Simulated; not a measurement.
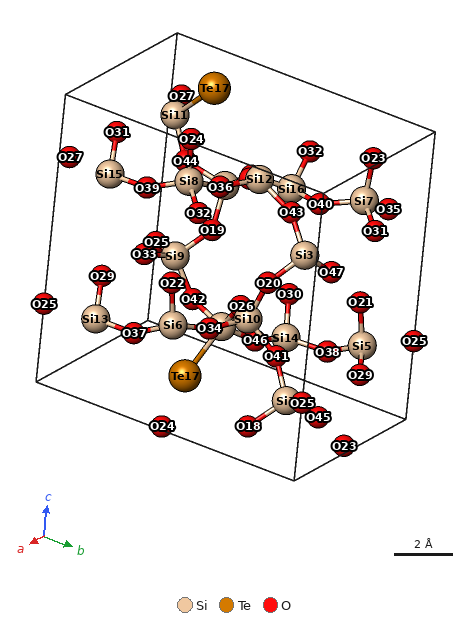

Figure 1. The input geometry (ball-and-stick view of the cell of the calculation, seen slightly off an axis; atoms are numbered from 1 in the order of the input). An atom can appear more than once, as a periodic image.

# Run report: Si$_{16}$TeO$_{31}$ (charge −1), geometry relaxation (part 1 of 5)

Si$_{16}$TeO$_{31}$ (defect cell, 48 atoms in the cell, total charge −1), computed with DFT PBE, scalar-relativistic, plane waves, PAW, spin-polarised.

The structure derives from a Materials Project entry. It belongs to a series of runs on one base structure; here: Te on a O site (a), charge -1, atoms relaxed at the host's cell. Figures and captions count atoms from 1; the log counts them from 0 in places.

Input:
```yaml
crystal:
  lattice:
    - [2.5030068219, 8.4041402424, -4.4607180527]
    - [2.5030068219, -8.4041402424, -4.4607180527]
    - [-10.094012718, 0.0, 0.0470850253]
  atoms:
    - { symbol: Si, position: [0.8048206989, 0.8635152281, 0.1905680287] }
    - { symbol: Si, position: [0.3332338419, 0.4082048133, 0.1903138873], spin: 0.333 }
    - { symbol: Si, position: [0.822723316, 0.8840056439, 0.7071524655] }
    - { symbol: Si, position: [0.2860669174, 0.3486521388, 0.6506694094] }
    - { symbol: Si, position: [0.3822155391, 0.959548578, 0.3247958432] }
    - { symbol: Si, position: [0.8810898972, 0.4422377023, 0.3248011933] }
    - { symbol: Si, position: [0.3694608217, 0.9072088213, 0.8080794516] }
    - { symbol: Si, position: [0.8682372032, 0.442161711, 0.8220293424] }
    - { symbol: Si, position: [0.199713454, 0.1561047755, 0.3208118028] }
    - { symbol: Si, position: [0.715661543, 0.6545992432, 0.3831022773] }
    - { symbol: Si, position: [0.2011700403, 0.101994615, 0.7931570103], spin: 0.333 }
    - { symbol: Si, position: [0.6830669673, 0.6317348181, 0.8539559343] }
    - { symbol: Si, position: [0.6097474795, 0.0451182201, 0.1517124695] }
    - { symbol: Si, position: [0.1120057541, 0.565702949, 0.1589711472] }
    - { symbol: Si, position: [0.6084441818, 0.042569687, 0.6539141731] }
    - { symbol: Si, position: [0.1007618894, 0.525531121, 0.6609366662] }
    - { symbol: Te, position: [0.4555162095, 0.3387355473, 0.0216499498], spin: 0.333 }
    - { symbol: O, position: [0.756887465, 0.7109964374, 0.0381712128] }
    - { symbol: O, position: [0.2777649249, 0.3146668762, 0.4822802641] }
    - { symbol: O, position: [0.8196472756, 0.7553921286, 0.566616631] }
    - { symbol: O, position: [0.4514370896, 0.962780654, 0.4907522979] }
    - { symbol: O, position: [0.9569023418, 0.4509519847, 0.4915653393] }
    - { symbol: O, position: [0.4476173926, 0.9551315865, 0.9886040836] }
    - { symbol: O, position: [0.9491760299, 0.4657802066, 0.9946575608] }
    - { symbol: O, position: [0.0087077176, 1.003044576, 0.2753371302] }
    - { symbol: O, position: [0.5134906486, 0.542359066, 0.3465242266] }
    - { symbol: O, position: [0.0214305835, 1.0477314594, 0.8034015384] }
    - { symbol: O, position: [0.4762403436, 0.5135944307, 0.7718812109] }
    - { symbol: O, position: [0.5391839994, 0.0237377231, 0.278557553] }
    - { symbol: O, position: [0.0392100008, 0.5315110372, 0.2827959677] }
    - { symbol: O, position: [0.5287286172, 0.0206743364, 0.7757506977] }
    - { symbol: O, position: [0.0222365481, 0.5490912447, 0.7815569925] }
    - { symbol: O, position: [0.3221746931, 0.0882108053, 0.3304034176] }
    - { symbol: O, position: [0.7866592073, 0.5414888196, 0.3268348112] }
    - { symbol: O, position: [0.2207432575, -0.0582926609, 0.7586972849] }
    - { symbol: O, position: [0.7479423513, 0.512223715, 0.8015897938] }
    - { symbol: O, position: [0.7443038185, 0.2450286908, 0.1996609679] }
    - { symbol: O, position: [0.2208210238, 0.7679472566, 0.2035149253] }
    - { symbol: O, position: [0.7505339762, 0.2411155095, 0.706028275] }
    - { symbol: O, position: [0.2750604687, 0.7045572903, 0.7064510658] }
    - { symbol: O, position: [0.7471194879, 0.7860066575, 0.3056973845] }
    - { symbol: O, position: [0.1997721275, 0.2371076758, 0.198862303] }
    - { symbol: O, position: [0.7572326716, 0.7913161812, 0.8105089343] }
    - { symbol: O, position: [0.2234167039, 0.1671879187, 0.6609373446] }
    - { symbol: O, position: [0.7074176459, 0.950311121, 0.1415706345] }
    - { symbol: O, position: [0.2361488643, 0.4999130128, 0.153014928] }
    - { symbol: O, position: [0.7000123408, 0.9414963601, 0.641781162] }
    - { symbol: O, position: [0.1480486297, 0.389308286, 0.6693730092] }
  host:
    lattice:
      - [5.047006359, 0.0, -0.0235425127]
      - [0.0, 8.4041402424, 0.0]
      - [-2.5030068219, 0.0, 4.4607180527]
    atoms:
      - { symbol: Si, position: [0.5936990213, 0.938554051, 0.3289204117] }
      - { symbol: Si, position: [0.4063009787, 0.438554051, 0.6710795883] }
      - { symbol: Si, position: [0.2645820674, 0.0639487026, 0.6707365212] }
      - { symbol: Si, position: [0.7354179326, 0.5639487026, 0.3292634788] }
      - { symbol: O, position: [0.9038897726, 0.0406404992, 0.4347985122] }
      - { symbol: O, position: [0.0961102274, 0.5406404992, 0.5652014878] }
      - { symbol: O, position: [0.3356310722, 0.001165552, -0.0002308306] }
      - { symbol: O, position: [0.5311231923, 0.4619397877, 0.4352408316] }
      - { symbol: O, position: [0.3431445869, 0.2512524076, 0.6863918889] }
      - { symbol: O, position: [0.6643689278, 0.501165552, 1.0002308306] }
      - { symbol: O, position: [0.4688768077, 0.9619397877, 0.5647591684] }
      - { symbol: O, position: [0.6568554131, 0.7512524076, 0.3136081111] }
total_charge: -1
basis:
  ecutwfc: 420
  xc_grid: 2
kpoints:
  mp_grid: { grid: [2, 2, 2], shift: [0.5, 0.5, 0.5] }
hamiltonian:
  xc: pbe
scf:
  occupations: { method: gaussian, width: 0.01 }
output:
  forces: true
  stress: false
  eigenvalues: true
  populations: true
  charged_corrections:
    defect_position: [0.30292099, 0.26228049, 0.04805511]
    epsilon: [[3.9657, 0.0, 0.0003], [0.0, 4.0223, 0.0], [0.0003, 0.0, 4.0022]]
  write_density: true
  write_potential: true
  elf: true
  volumetric_format: npy
magnetization:
  spin_polarized: true
relax:
  adjacent_minimum: "off"
  f_tol: 0.025
  max_steps: 45
```

Run as:
```bash
dft run input.yaml --threads 4 --pin off --max-ram 10240MiB --backend cpu --events-out ev --progress --plain --runs-dir out
```

Log:
```
Engine: dft, x86_64-unknown-linux-gnu
Pseudopotentials: kind: paw
Pseudopotential: Si, paw, valence charge 4, recommended cutoff 420 eV (normal), Si.paw
Pseudopotential: Te, paw, valence charge 16, recommended cutoff 420 eV (normal), Te.paw
Pseudopotential: O, paw, valence charge 6, recommended cutoff 420 eV (normal), O.paw
Functional definition: PBE
  parameter kappa = 0.804
  parameter beta = 0.06672455060314922
  exchange = pbe_x(kappa = kappa, mu = beta*pi^2/3)
  correlation = pbe_c(beta = beta)
Crystal: 48 atoms, lattice volume = 754.838 Å³
Basis set: ecut = 420 eV, 14731 PW (Γ), exchange–correlation on 144×144×144 points (8 copies of the dense FFT grid, shifted against one another)
Bands: 182, of which v1, the nominal top of the filled ones, is band 134 counted from 1 (133 counted from 0)
Symmetry: 1 space group operations
Space group: P1 (ITA 1), of the structure as read, at distance tolerance 9.1e-5 Å
Magnetic group: BNS 1.1 (UNI 1), of the structure as read, at distance tolerance 9.1e-5 Å
k-points: 4 of 8 (time reversal used)
Non-local potential: Si, projectors of the file, l = 0: 2, l = 1: 2, l = 2: 2
Non-local potential: Te, projectors of the file, l = 0: 2, l = 1: 2, l = 2: 2, l = 3: 2
Non-local potential: O, projectors of the file, l = 0: 2, l = 1: 2, l = 2: 1
PAW form: soft (Blöchl's): semilocal exchange-correlation on the pseudo side does not see the compensation charge
PAW one-centre angular grid: Si, 110 points (default); XC on 64 Gauss nodes
PAW one-centre angular grid: Te, 590 points (default); XC on 64 Gauss nodes
PAW one-centre angular grid: O, 110 points (default); XC on 64 Gauss nodes
Initial density: superposition of atomic densities (chi_scale 0.1, normalization cell, long waves kept (reshape's long-wave potential 0.72 eV rms))
Starting moments: Σ|m| = 0.999 μB on 3 of 48 sites
Initial wavefunctions: pseudopotential atomic-orbital guess
Functional: x = pbe(κ = 0.804, μ = 0.2195149727645171), c = pbe(β = 0.06672455060314922)
SCF iter   1: F=—  HF=-34814.406347 eV  |F-HF|=—  |Δ(HF+E_count)|=         —  Δρ=5.13e-2 (↑5.11e-2 ↓5.13e-2)  dr2=8.68e1  dr2_m=1.23e-1  M=1.000 μB ∫|m|=1.029 μB  β_m=0.30  ethr=3.10e-3  ⟨swp⟩=7.0  Hψ=7267  notcnv=0  defer=66
preconditioner: auto → Resta (q_TF=auto, 2.294 Å⁻¹)  ε∞=3.0  [insulator: Δε(μ)=0.177 eV  Ē_g=13.398 eV  σ=0.010 eV  W_gap=1.00  n_scr=162 (ndim 8)  ℏωp=18.9 eV  f_vac=0.147  D(μ)=0.00/eV (n_scr^D=0)  ε∞_Penn≈3.0]
spin=Collinear: Resta preconditioning applied to the charge; magnetization (m = ρ↑ − ρ↓) channel mixes plain (no charge-response kernel on spin).
SCF iter   2: F=—  HF=-34794.376737 eV  |F-HF|=—  |Δ(HF+E_count)|=    2.00e1  Δρ=2.52e-2 (↑2.49e-2 ↓2.52e-2)  dr2=2.51e1  dr2_m=6.27e-2  M=1.000 μB ∫|m|=1.036 μB  β_m=0.30  ethr=3.10e-3  ⟨swp⟩=3.0  Hψ=2842  notcnv=0  defer=341
SCF iter   3: F=—  HF=-34788.187148 eV  |F-HF|=—  |Δ(HF+E_count)|=    6.19e0  Δρ=1.36e-2 (↑1.32e-2 ↓1.36e-2)  dr2=4.23e0  dr2_m=2.90e-2  M=1.000 μB ∫|m|=1.042 μB  β_m=0.30  ethr=3.10e-3  ⟨swp⟩=4.6  Hψ=3606  notcnv=0  defer=322
SCF iter   4: F=—  HF=-34788.127682 eV  |F-HF|=—  |Δ(HF+E_count)|=   5.95e-2  Δρ=5.95e-3 (↑5.95e-3 ↓2.82e-3)  dr2=1.12e0  dr2_m=5.46e-2  M=0.000 μB ∫|m|=0.166 μB  β_m=0.30  ethr=1.58e-3  ⟨swp⟩=3.1  Hψ=1792  notcnv=0  defer=345
SCF iter   5: F=—  HF=-34787.935744 eV  |F-HF|=—  |Δ(HF+E_count)|=   1.92e-1  Δρ=4.73e-3 (↑4.73e-3 ↓2.93e-3)  dr2=5.74e-1  dr2_m=2.77e-2  M=0.000 μB ∫|m|=0.135 μB  β_m=0.30  ethr=4.20e-4  ⟨swp⟩=2.2  Hψ=1733  notcnv=0  defer=344
SCF iter   6: F=—  HF=-34788.162882 eV  |F-HF|=—  |Δ(HF+E_count)|=   2.27e-1  Δρ=5.68e-3 (↑5.68e-3 ↓2.67e-3)  dr2=1.96e0  dr2_m=3.01e-2  M=1.000 μB ∫|m|=1.020 μB  β_m=1.00  ethr=2.15e-4  ⟨swp⟩=4.4  Hψ=3610  notcnv=0  defer=336
SCF iter   7: F=—  HF=-34787.780456 eV  |F-HF|=—  |Δ(HF+E_count)|=   3.82e-1  Δρ=1.89e-3 (↑9.67e-4 ↓1.89e-3)  dr2=7.54e-2  dr2_m=1.03e-2  M=0.714 μB ∫|m|=0.774 μB  β_m=0.30  ethr=2.15e-4  ⟨swp⟩=3.1  Hψ=2190  notcnv=0  defer=345
SCF iter   8: F=—  HF=-34787.808688 eV  |F-HF|=—  |Δ(HF+E_count)|=   2.82e-2  Δρ=2.70e-3 (↑2.70e-3 ↓1.49e-3)  dr2=5.35e-2  dr2_m=2.92e-2  M=0.000 μB ∫|m|=0.241 μB  β_m=0.30  ethr=2.82e-5  ⟨swp⟩=2.6  Hψ=1677  notcnv=0  defer=345
SCF iter   9: F=—  HF=-34787.835339 eV  |F-HF|=—  |Δ(HF+E_count)|=   2.67e-2  Δρ=2.06e-3 (↑2.06e-3 ↓1.05e-3)  dr2=3.81e-2  dr2_m=1.59e-2  M=0.000 μB ∫|m|=0.197 μB  β_m=0.30  ethr=2.00e-5  ⟨swp⟩=2.9  Hψ=1544  notcnv=0  defer=345
SCF iter  10: F=—  HF=-34787.846546 eV  |F-HF|=—  |Δ(HF+E_count)|=   1.12e-2  Δρ=1.41e-3 (↑1.41e-3 ↓8.16e-4)  dr2=1.36e-2  dr2_m=8.38e-3  M=0.000 μB ∫|m|=0.175 μB  β_m=0.30  ethr=1.43e-5  ⟨swp⟩=3.5  Hψ=1849  notcnv=0  defer=345
SCF iter  11: F=—  HF=-34787.854037 eV  |F-HF|=—  |Δ(HF+E_count)|=   7.49e-3  Δρ=9.71e-4 (↑9.71e-4 ↓6.60e-4)  dr2=3.83e-3  dr2_m=4.54e-3  M=0.000 μB ∫|m|=0.155 μB  β_m=0.30  ethr=5.09e-6  ⟨swp⟩=3.2  Hψ=2311  notcnv=0  defer=344
SCF iter  12: F=—  HF=-34787.858918 eV  |F-HF|=—  |Δ(HF+E_count)|=   4.88e-3  Δρ=6.21e-4 (↑5.50e-4 ↓6.21e-4)  dr2=3.76e-4  dr2_m=2.34e-3  M=0.001 μB ∫|m|=0.145 μB  β_m=0.30  ethr=1.43e-6  ⟨swp⟩=3.5  Hψ=2273  notcnv=0  defer=340
Mixer restart at iter 12: flushing history
spin-set hold released at iteration 12 (site moments contracting): the magnetisation degrees of freedom join the quasi-Newton model from the next iteration; the mixer history was flushed
SCF iter  13: F=—  HF=-34787.862131 eV  |F-HF|=—  |Δ(HF+E_count)|=   3.21e-3  Δρ=4.73e-4 (↑4.73e-4 ↓4.71e-4)  dr2=4.94e-5  dr2_m=1.53e-3  M=0.000 μB ∫|m|=0.114 μB  β_m=0.65  ethr=1.41e-7  ⟨swp⟩=3.0  Hψ=2215  notcnv=0  defer=340
SCF iter  14: F=—  HF=-34787.867656 eV  |F-HF|=—  |Δ(HF+E_count)|=   5.53e-3  Δρ=1.58e-4 (↑1.45e-4 ↓1.58e-4)  dr2=5.46e-5  dr2_m=1.48e-4  M=0.000 μB ∫|m|=0.041 μB  β_m=0.76  ethr=5.85e-9  ⟨swp⟩=26.5  Hψ=21942  notcnv=0
SCF iter  15: F=—  HF=-34787.868320 eV  |F-HF|=—  |Δ(HF+E_count)|=   6.64e-4  Δρ=4.35e-5 (↑4.35e-5 ↓4.24e-5)  dr2=1.99e-5  dr2_m=7.08e-6  M=0.000 μB ∫|m|=0.008 μB  β_m=0.76  ethr=1.85e-8  ⟨swp⟩=4.0  Hψ=3021  notcnv=0
SCF iter  16: F=—  HF=-34787.868337 eV  |F-HF|=—  |Δ(HF+E_count)|=   1.64e-5  Δρ=2.07e-5 (↑2.04e-5 ↓2.07e-5)  dr2=4.70e-6  dr2_m=1.64e-6  M=0.000 μB ∫|m|=0.004 μB  β_m=0.78  ethr=5.85e-9  ⟨swp⟩=16.1  Hψ=14853  notcnv=0
SCF iter  17: F=—  HF=-34787.868341 eV  |F-HF|=—  |Δ(HF+E_count)|=   4.45e-6  Δρ=8.31e-6 (↑7.30e-6 ↓8.31e-6)  dr2=6.66e-7  dr2_m=2.82e-7  M=0.000 μB ∫|m|=0.002 μB  β_m=0.76  ethr=1.76e-9  ⟨swp⟩=12.8  Hψ=11867  notcnv=0
SCF iter  18: F=-34787.868342 eV  HF=-34787.868342 eV  |F-HF|=5.25e-8  |Δ(HF+E_count)|=   9.51e-7  Δρ=2.66e-6 (↑2.66e-6 ↓2.20e-6)  dr2=8.50e-8  dr2_m=2.84e-8  M=0.000 μB ∫|m|=0.001 μB  ethr=2.49e-10  ⟨swp⟩=12.8  Hψ=11326  notcnv=0
WARN: the starting moments were not kept: the SCF closed with an absolute magnetisation of 5.8e-4 μB, where they sum to 0.999 μB in size (3 sites). That is at most 0.1 of that sum. Measured as dr2_m measures the in/out step, that magnetisation stands 1.0e-8 eV from none, at or under the dr2_threshold of 1.6e-5 eV: it is no larger than a step whose dr2_m would equal this threshold. The system may hold no moment; this SCF shows only that its start led to no more than that. To try another start: raise the starting moments (crystal.atoms[].spin, magnetization.per_species, magnetization.initial_magnetization, or on a non-collinear deck that types none of these the spinor_matrix: blocks that start its atoms; where the total moment is fixed, keep their sum and leave initial_magnetization as it is; typed ones take the place of any that the run laid by itself, positive ones on a crystal's lanthanoids without a Hubbard term where scf.initial_density.shell_occupations: [] is typed) or, if the notice of its spin-set hold's release reads "site moments contracting" or "site moments show no strong build", lengthen the hold (scf.mixing.spin_hold: { on: { confirm: 4 } }). Each may lead to a state that holds a moment. A second SCF, from the converged charge density, with the starting moments and any scf.initial_density.shell_occupations laid on it anew, would have followed, and was not run: the deck does not ask for one (magnetization.retry_lost_moments is false, the default). To let it run, set magnetization.retry_lost_moments: true and run the deck again, where that key's refused combinations let it; where memory then withholds it, that run's warning says so.
SCF 1 converged in 18 iterations: F = -34787.868342 eV  dr2 = 8.50e-8
  greatest PAW one-centre occupation: 0.998 electrons in one spin orbital (limit 2), on the Te atom at site 16 (counted from 0), in its partial waves of l = 2
relax step   1: F+E_penalty+E_count = -34787.86834213 eV  Δ(F+E_penalty+E_count) = +0.000e0 eV  max|allowed force component| = 2.964e-1 eV/Å  Δτ_max = 0.0000 Å  (18 SCF iters, dr2 threshold 1.56e-5 eV, accepted)
Initial density: handed on by an earlier stage of this run
Starting moments: Σ|m| = 0.999 μB on 3 of 48 sites; this step starts from the density that it was given
Initial wavefunctions: those handed on with the density
iter 1 solved again at ethr=2.26e-5 eV; its pass at ethr=3.10e-3 eV (dr2=6.03e-2 eV) is discarded
SCF iter   1: F=—  HF=-34787.905732 eV  |F-HF|=—  |Δ(HF+E_count)|=         —  Δρ=1.32e-3 (↑8.22e-4 ↓1.32e-3)  dr2=6.81e-2  dr2_m=9.91e-4  M=0.000 μB ∫|m|=0.006 μB  β_m=0.30  ethr=2.26e-5  ⟨swp⟩=2.2  Hψ=4668  notcnv=0  defer=342
preconditioner: auto → Resta (q_TF=auto, 2.294 Å⁻¹)  ε∞=3.3  [insulator: Δε(μ)=0.041 eV  Ē_g=12.481 eV  σ=0.010 eV  W_gap=1.00  n_scr=162 (ndim 8)  ℏωp=18.9 eV  f_vac=0.228  D(μ)=0.75/eV (n_scr^D=0)  ε∞_Penn≈3.3]
spin=Collinear: Resta preconditioning applied to the charge; magnetization (m = ρ↑ − ρ↓) channel mixes plain (no charge-response kernel on spin).
SCF iter   2: F=—  HF=-34787.893009 eV  |F-HF|=—  |Δ(HF+E_count)|=   1.27e-2  Δρ=7.77e-4 (↑4.77e-4 ↓7.77e-4)  dr2=2.01e-2  dr2_m=5.09e-4  M=0.000 μB ∫|m|=0.004 μB  β_m=0.47  ethr=2.26e-5  ⟨swp⟩=3.0  Hψ=2262  notcnv=0  defer=342
SCF iter   3: F=—  HF=-34787.888124 eV  |F-HF|=—  |Δ(HF+E_count)|=   4.88e-3  Δρ=1.81e-4 (↑1.81e-4 ↓1.57e-4)  dr2=7.42e-4  dr2_m=5.01e-5  M=0.000 μB ∫|m|=0.002 μB  β_m=0.54  ethr=7.55e-6  ⟨swp⟩=3.2  Hψ=2276  notcnv=0  defer=342
SCF iter   4: F=—  HF=-34787.888051 eV  |F-HF|=—  |Δ(HF+E_count)|=   7.31e-5  Δρ=7.74e-5 (↑7.74e-5 ↓6.73e-5)  dr2=1.18e-4  dr2_m=6.69e-6  M=0.000 μB ∫|m|=0.001 μB  β_m=0.66  ethr=2.78e-7  ⟨swp⟩=2.0  Hψ=2348  notcnv=0  defer=342
SCF iter   5: F=—  HF=-34787.888081 eV  |F-HF|=—  |Δ(HF+E_count)|=   3.04e-5  Δρ=1.87e-5 (↑1.87e-5 ↓1.82e-5)  dr2=1.19e-5  dr2_m=3.12e-8  M=0.000 μB ∫|m|=0.000 μB  β_m=0.72  ethr=4.40e-8  ⟨swp⟩=2.0  Hψ=2182  notcnv=0  defer=342
iter 6 did not close the SCF: its close was put off for a magnetic moment that had not settled (scf_convergence_deferred on its scf_iter line)
SCF iter   6: F=-34787.888087 eV  HF=-34787.888087 eV  |F-HF|=4.81e-7  |Δ(HF+E_count)|=   5.44e-6  Δρ=1.08e-5 (↑1.08e-5 ↓1.08e-5)  dr2=3.92e-6  dr2_m=1.86e-8  M=0.000 μB ∫|m|=0.000 μB  β_m=0.71  ethr=2.06e-9  ⟨swp⟩=18.5  Hψ=13366  notcnv=0
iter 7 did not close the SCF: its close was put off until two iterations running show no level that it waits for move by more than its bar (scf_convergence_deferred on its scf_iter line)
SCF iter   7: F=-34787.888089 eV  HF=-34787.888089 eV  |F-HF|=1.10e-7  |Δ(HF+E_count)|=   1.65e-6  Δρ=3.23e-6 (↑3.23e-6 ↓3.16e-6)  dr2=6.72e-7  dr2_m=5.43e-9  M=0.000 μB ∫|m|=0.000 μB  β_m=0.85  ethr=1.47e-9  ⟨swp⟩=9.2  Hψ=11025  notcnv=0
SCF iter   8: F=-34787.888089 eV  HF=-34787.888089 eV  |F-HF|=4.53e-8  |Δ(HF+E_count)|=   4.05e-7  Δρ=2.15e-6 (↑2.15e-6 ↓2.15e-6)  dr2=1.08e-7  dr2_m=1.18e-10  M=0.000 μB ∫|m|=0.000 μB  ethr=2.52e-10  ⟨swp⟩=8.2  Hψ=10360  notcnv=0
the starting moments were not kept: the SCF closed with an absolute magnetisation of 5.3e-5 μB, where they sum to 0.999 μB in size (3 sites). That is at most 0.1 of that sum. Measured as dr2_m measures the in/out step, that magnetisation stands 9.7e-11 eV from none, at or under the dr2_threshold of 5.5e-6 eV: it is no larger than a step whose dr2_m would equal this threshold.
SCF 2 converged in 8 iterations: F = -34787.888089 eV  dr2 = 1.08e-7
[... from here on the iterations of each SCF are left out, up to the last one ...]
```

The PBE relaxation behind this (48 atoms in its input) took 21 min on 4 threads of Intel Xeon Platinum 8581C (Emerald Rapids), with a peak memory of 3.2 GiB. The machine was shared with other jobs. The program was a development build.
